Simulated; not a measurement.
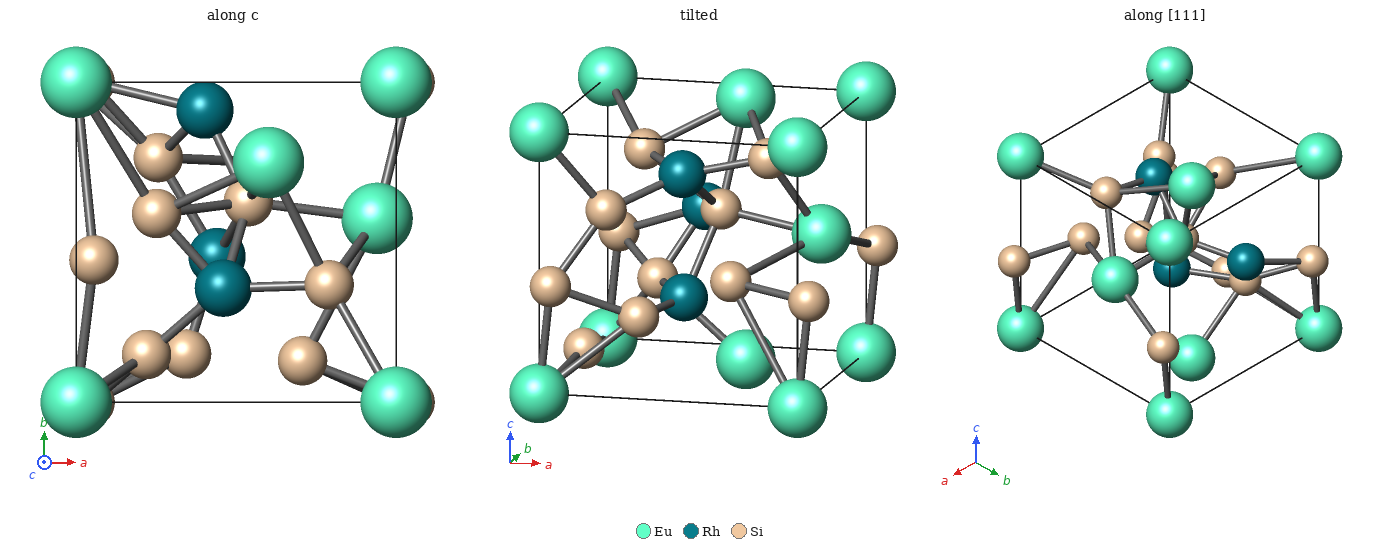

The crystal in a ball-and-stick representation, seen along the c axis, slightly off an axis and along [111]. Lines trace the edges of the simulation cell.

The structure is one of EuSi$_{3}$Rh. All rotations and mirrors are lost; the group is P1. The atoms show no order inside the cell. One cell contains 3 Eu, 9 Si, 3 Rh, 15 atoms in all.

It goes back to a structure listed in the Materials Project. Earlier steps of the study may have refined or changed the cell and positions. It was set up as input for a calculation with the program.

Cost: a run of the PBE relaxation behind this (15 atoms in its input) lasted 17 s of wall time on 8 threads of Arm Neoverse V2, with a peak memory of 0.54 GiB. The host was shared, and the program was a development build.
